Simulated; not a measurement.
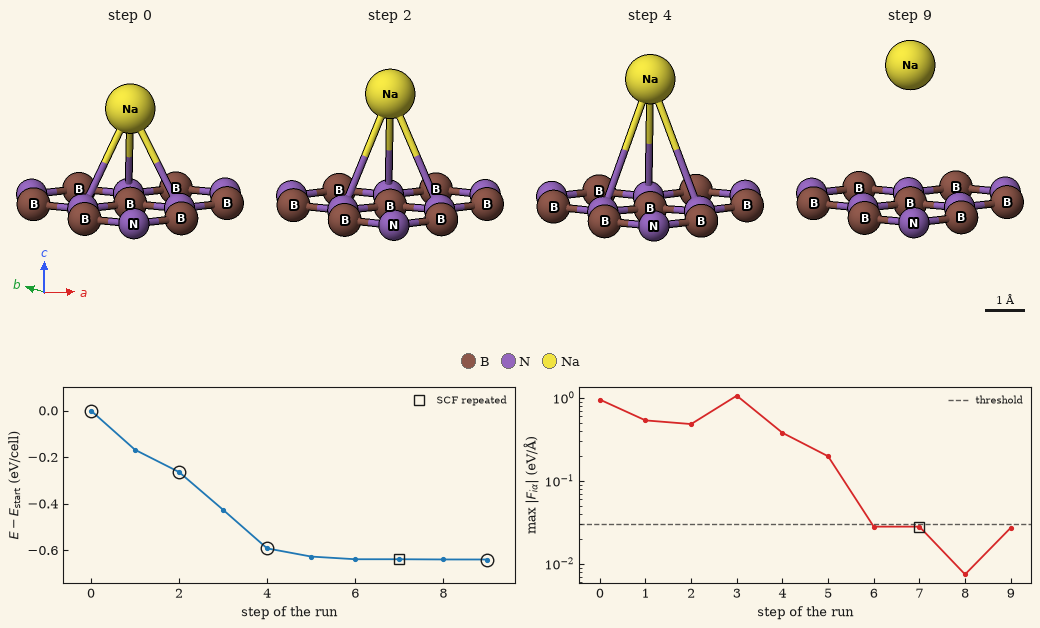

Frames of a constrained relaxation of a slab of composition NaB16N16 (cut from the P6_3/mmc phase), marked on the history of the run. The picture is a ball-and-stick view of the atoms within 4.2 Å of the atom that moves most (axes of the 2 × 1 repeat of the cell, outlined in the plane, without the vacuum (origin shifted)), seen from a free direction.

Case: Na put at a top B site. The slab is the (0 0 1) face of BN with Na on it. 16 atoms are held fixed.

Theory: DFT PBE+D3(BJ), scalar-relativistic, plane waves, PAW. Settings: plane-wave cutoff 420 eV; k-point mesh 6 × 6 × 1; occupations gaussian; smearing width 0.05 eV; collinear spin; dipole correction; atoms relaxed in a fixed cell; force threshold 0.03 eV/Å; at most 70 steps.

**Describe the path.**

The atom that moves furthest is the Na atom (1.15 Å along the normal (+c)). By element the largest moves are Na 1.15 Å, B 0.03 Å, N 0.03 Å. The cell doesn't change. Among the contacts that change: N–Na 2.889 → 3.901 Å. Over 8 accepted moves (9 points after the start) the energy falls by 0.640 eV per cell of the calculation. Largest force component: 0.95 eV/Å at the start, 0.027 eV/Å at the end. 1 step only repeated the SCF at the same geometry. The program noted that the starting moments weren't kept. From step 0 to 2: the Na atom moves most (0.39 Å), energy −0.264 eV per cell of the calculation. From step 2 to 4: the Na atom moves most (0.39 Å), energy −0.328 eV per cell of the calculation. From step 4 to 9: the Na atom moves most (0.37 Å), energy −47.7 meV per cell of the calculation.

```
step  E − E(0), meV/atom  largest force component, eV/Å                         note
   0                0.00                         0.9514                             
   1               -5.10                         0.5341                             
   2               -8.00                         0.4822                             
   3              -12.91                         1.0601                             
   4              -17.94                         0.3784                             
   5              -19.00                         0.1973                             
   6              -19.35                         0.0280                             
   7              -19.35                         0.0280  same geometry, SCF repeated
   8              -19.38                         0.0074                             
   9              -19.39                         0.0271
```

Limits of the set-up: the periodic images lie only 5.0 Å apart, so the values are limited by the cell's size.

Run time: the PBE+D3(BJ) relaxation behind this (33 atoms in its input) took 4.3 min of wall time on 4 threads of Intel Xeon 6975P-C (Granite Rapids), with a peak memory of 2 GiB. The command was `dft run input.yaml --threads 4 --pin off --max-ram 10240MiB --backend cpu --events-out ev --progress --plain --runs-dir out`. The host was shared, so the time is rough. The program was a development build.
